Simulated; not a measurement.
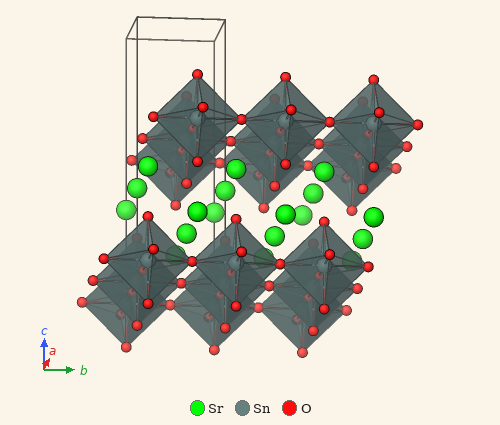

Polyhedra are drawn about Sn (bonds: O–Sn below 2.3 Å); other atoms are plain spheres.

Sr₂SnO₄ (space group I4/mmm, No. 139): coordinates from a relaxation with the program, DFT, PBE, plane waves, PAW.

### What figure surrounds each Sn atom, and what does it share with the other drawn polyhedra?

Sn: SnO6 octahedron, sharing corners with four neighbours.

### What is the connectivity of the polyhedra: isolated, groups, chains, layers or framework?

They form layers of corner-sharing octahedra parallel to (001). Their corner atoms also have Sr as close neighbours (those links are not drawn).

### How far apart are the centres of linked polyhedra?

Centre to centre across a shared corner: 4.11 Å.

Cost: the PBE relaxation behind this (7 atoms in its input) needed 57 s of wall time on 2 threads of AMD EPYC 7R13 (Zen 3), with a peak memory of 0.65 GiB. The host was shared, and the program was a development build.
